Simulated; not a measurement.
**NiPtF6: density, localisation and related maps**

```
Ni F Pt
1.0
    -2.45797    4.25732    0.00000
     4.91593    0.00000    0.00000
     0.00000    0.00000  -13.63625
Ni F Pt
3 18 3
Cartesian
  0.0000 2.8382 -11.3635
  0.0000 0.0000 -6.8181
  2.4580 1.4191 -2.2728
  4.0464 1.4714 -10.2217
  1.5884 2.8905 -5.6764
  1.5884 0.0523 -1.1310
  1.6185 2.7686 -10.2217
  -0.8394 4.1877 -5.6764
  4.0764 1.3495 -1.1310
  1.7090 0.0174 -10.2217
  -0.7489 1.4365 -5.6764
  1.7090 2.8556 -1.1310
  0.8696 4.2050 -12.5053
  0.8695 1.3669 -7.9599
  -1.5884 2.7859 -3.4145
  -1.6185 2.9078 -12.5053
  3.2974 0.0696 -7.9599
  0.8395 1.4887 -3.4145
  0.7490 1.4017 -12.5053
  3.2069 2.8209 -7.9599
  0.7489 4.2400 -3.4145
  2.4580 1.4191 -9.0909
  0.0000 2.8382 -4.5454
  0.0000 0.0000 0.0000
```

Space group R-3; spin-polarised.

All numbers below come from an electronic-structure code, DFT, PAW plane waves, r2SCAN.

Core electrons are frozen (PAW), and the valence fields are smoothed inside the atomic spheres.

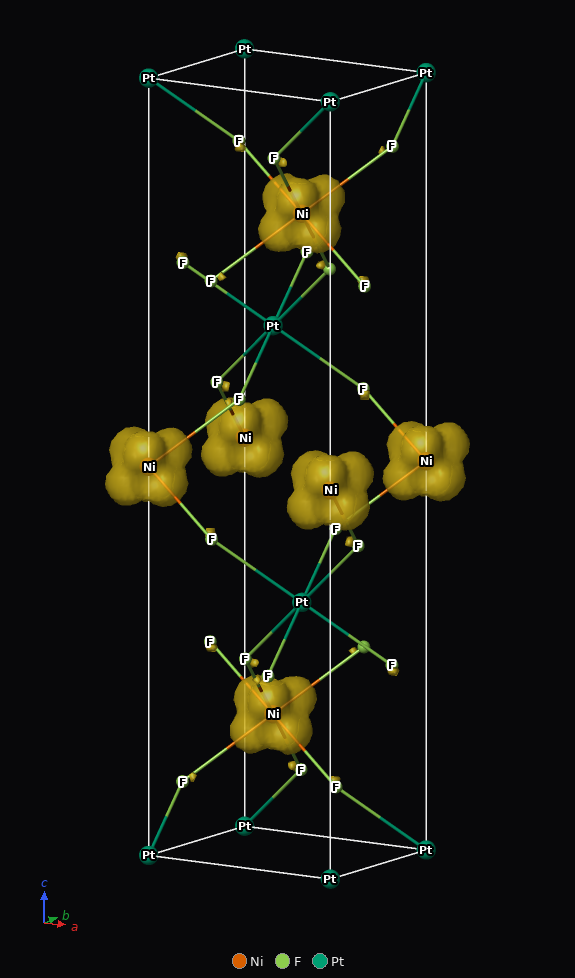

Figure 1. Isosurfaces of the magnetisation density (up minus down) at +0.2 (yellow) and −0.2 e/Å³ (cyan), seen slightly off an axis. Sticks mark near contacts.

Where is the spin, and how is it ordered?

The spin density sits on Ni: +1.7 μB (×3) in one cell of 24 atoms: parallel moments, as they must be, since the calculation's own cell holds one magnetic site. The cell of the calculation (8 atoms) carries 2.0 μB of net spin moment. Only one sign reaches the isovalue.

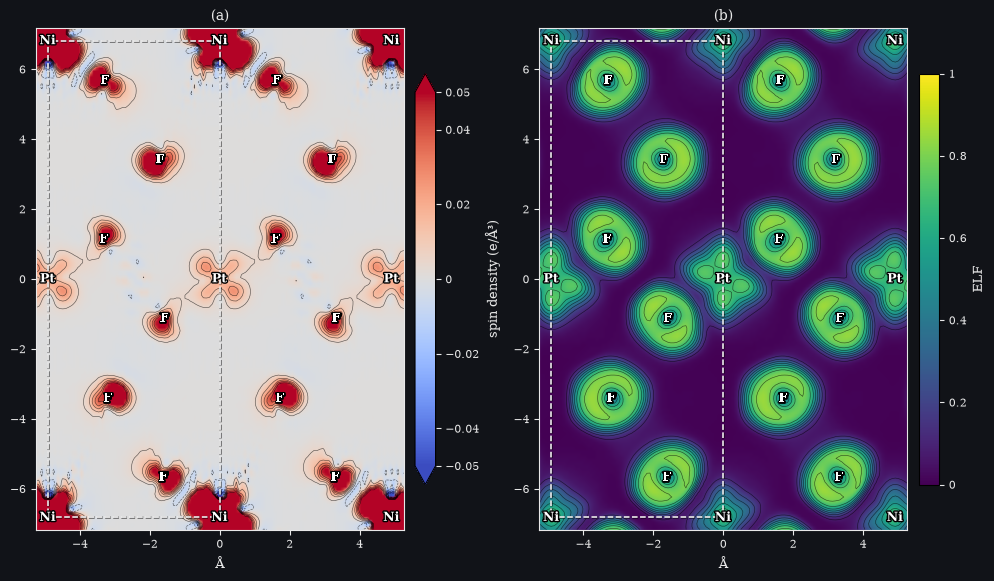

Figure 2. (a) magnetisation density (up minus down); (b) ELF on the (010) plane of the conventional cell.

What do the fields say about this system?

- Atoms in the plane: Ni, F and Pt.
- Pt–F (1.95 Å): the ELF peaks at about 0.75 in the valence shell of F, 0.6 Å from its nucleus, and is about 0.15 at the midpoint: no localised pair shows between them.
- Ni–F (1.98 Å): the ELF peaks at about 0.80 in the valence shell of F, 0.6 Å from its nucleus, and is about 0.10 at the midpoint: no shared electron pair shows on this line.
- The features right at Ni and Pt lie inside the PAW spheres, where the map follows smoothed inner orbitals and isn't to be read closely.

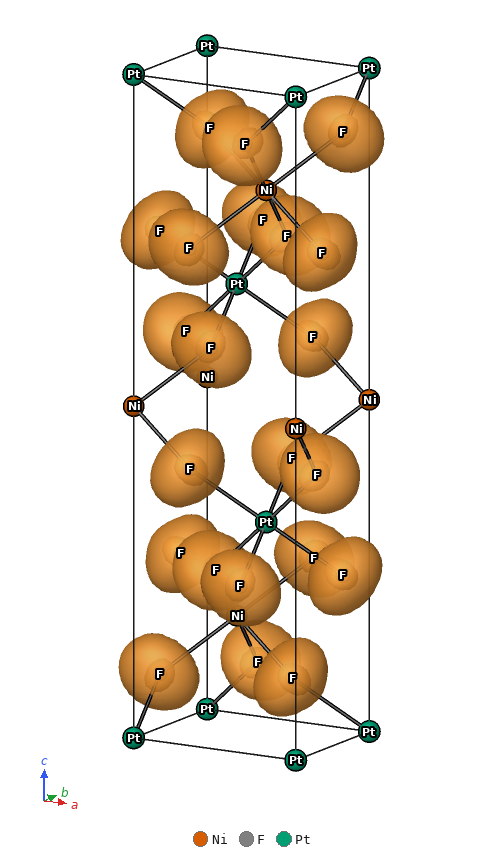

Figure 3. Isosurface of the electron localisation function at 0.7 (orange), seen slightly off an axis. Core shells and regions of very low density are left out. Sticks mark near contacts.

Identify the bonds, lone pairs and shells in this picture.

The ELF exceeds this value in 18 regions wrapped around F (the valence shell of each), counted in one cell of 24 atoms. Regions shared between cells count once.

Does the calculation give a band gap?

It is gapped, with a Kohn–Sham gap of 2.2 eV on the k-point mesh, an upper bound to the gap of this method.

How much charge does the calculation move between the atoms?

Electrons move from Ni and Pt towards F. Bader charges: Ni +1.54, F −0.60 and Pt +2.05 e.

The run behind this (8 atoms in its input) took 5.1 min (wall time) on 2 threads of Arm Neoverse N1. Launch command: `dft run input.yaml --threads 2 --pin off --max-ram 4096MiB --backend cpu --events-out ev --progress --plain --runs-dir out`. The host was shared, and the program was a development build.
